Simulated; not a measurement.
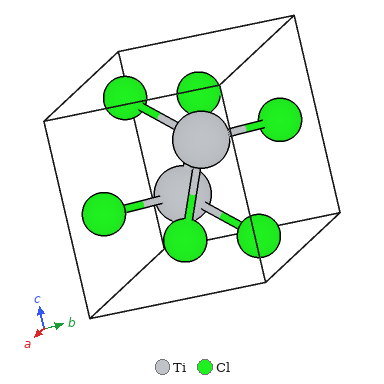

System: a slab cut from TiCl₃ (slab content Ti₄Cl₁₂), space group R-3 (No. 148). The picture shows the bulk cell.

The given structure:
```yaml
crystal:
  lattice:
    - [2.98070, 1.72090, 5.86880]
    - [-2.98070, 1.72090, 5.86880]
    - [0.00000, -3.44180, 5.86880]
  atoms:
    - { symbol: Ti, position: [0.66657, 0.66657, 0.66657] }
    - { symbol: Ti, position: [0.33343, 0.33343, 0.33343] }
    - { symbol: Cl, position: [0.92064, 0.57790, 0.26240] }
    - { symbol: Cl, position: [0.57790, 0.26240, 0.92064] }
    - { symbol: Cl, position: [0.26240, 0.92064, 0.57790] }
    - { symbol: Cl, position: [0.07936, 0.42210, 0.73760] }
    - { symbol: Cl, position: [0.42210, 0.73760, 0.07936] }
    - { symbol: Cl, position: [0.73760, 0.07936, 0.42210] }
```

Method: spacing and rumpling of the atomic planes of a slab cut from the relaxed bulk cell along the Miller plane (conventional indices), bottom to top, after all atoms relax, plane waves with PAW datasets, Γ-centred k mesh. Level: PBE with D3(BJ), collinear spin.

```csv
setting,value
space group in which the indices count,148
Miller index h,0
Miller index k,0
Miller index l,1
top plane,Cl
bottom plane,Cl
planes,6
surface cell,"(1, 1)"
slab thickness as cut,8.67 Å
vacuum,15 Å
surface area,30.78 Å²
surface a,5.961 Å
surface b,5.961 Å
surface angle,120 °
slab atoms,16
wave cutoff,420 eV
k mesh,6×6×1
occupations,Gaussian
smearing width,0.1 eV
boundary,dipole corrected
```

Describe the result: the spacing change of each pair of planes. The cases: 1–2; 2–3; 3–4; 4–5; 5–6.

The least value, 0.003 Å, is that of 2–3 and 4–5, and the largest, 0.027 Å, that of 3–4. In rising order: 2–3 (0.003), 4–5 (0.003), 1–2 (0.011), 5–6 (0.011), 3–4 (0.027), in Å. The spacing to next, in Å, is 1.414 for 1–2, 1.406 for 2–3, 3.090 for 3–4, 1.406 for 4–5 and 1.414 for 5–6. The content of the two planes is Cl3 and Ti2 for 1–2, Ti2 and Cl3 for 2–3, Cl3 and Cl3 for 3–4, Cl3 and Ti2 for 4–5 and Ti2 and Cl3 for 5–6.

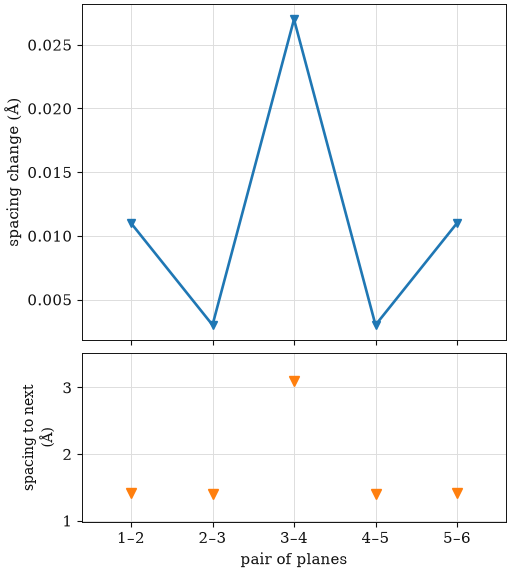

Keep in mind: xc potential rough in thin density.

Wall times: PBE+D3(BJ) single point (2 runs, 8 to 16 atoms), 64 to 77 s each on 1 to 2 threads; PBE+D3(BJ) relaxation (16 atoms), 1.7 min on 2 threads; PBE+D3(BJ) cell relaxation (8 atoms), 4.6 min on one thread. They ran on Arm Neoverse V1 or Arm Neoverse V2. Launch command of the longest: `dft run input.yaml --threads 1 --pin off --max-ram 2560MiB --backend cpu --events-out ev --progress --plain --runs-dir out`. Each time covers all that its run computed. The hosts were shared with other jobs. The program was a development build.
